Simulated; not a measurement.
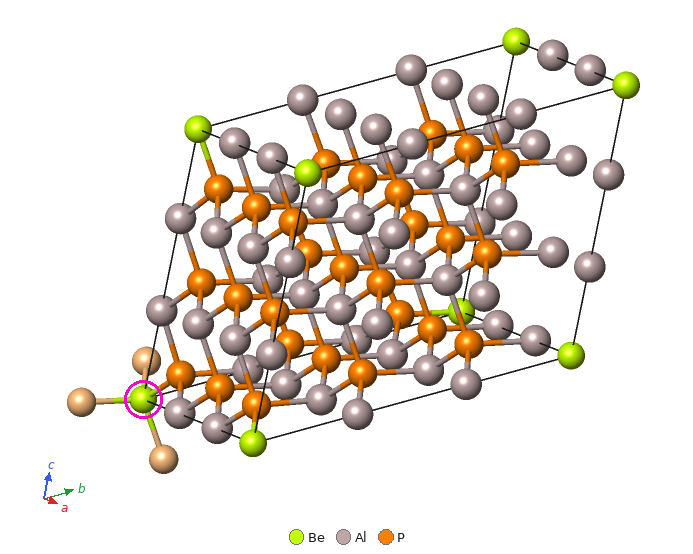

Ball-and-stick drawing of the structure, looking slightly off an axis. The frame is the simulation cell; atoms at its boundary are shown with their periodic copies. The neighbours of the ringed atom that lie outside the box are added in fainter colours.

The composition is BeAl₂₆P₂₇.

Q: What is the coordination of Al?

A: Four P in a tetrahedral arrangement.

Q: One atom is circled. What is it, and what surrounds it?

A: It is the only beryllium atom in the cell, bonded to four P in a tetrahedral arrangement.

Q: What is the topology of the bonding, in broad terms?

A: The bonds build a three-dimensional framework.

Provenance: a structure as deposited in the Crystallography Open Database, repeated into a supercell with a point defect put in. The atoms were relaxed in a fixed cell with DFT, PBE, plane-wave PAW, scalar-relativistic.

A run of the calculation behind this (54 atoms in its input) took 1.9 min of wall time on 4 threads of Arm Neoverse V1, with a peak memory of 4 GiB. The host was shared with other jobs. The program was a development build.
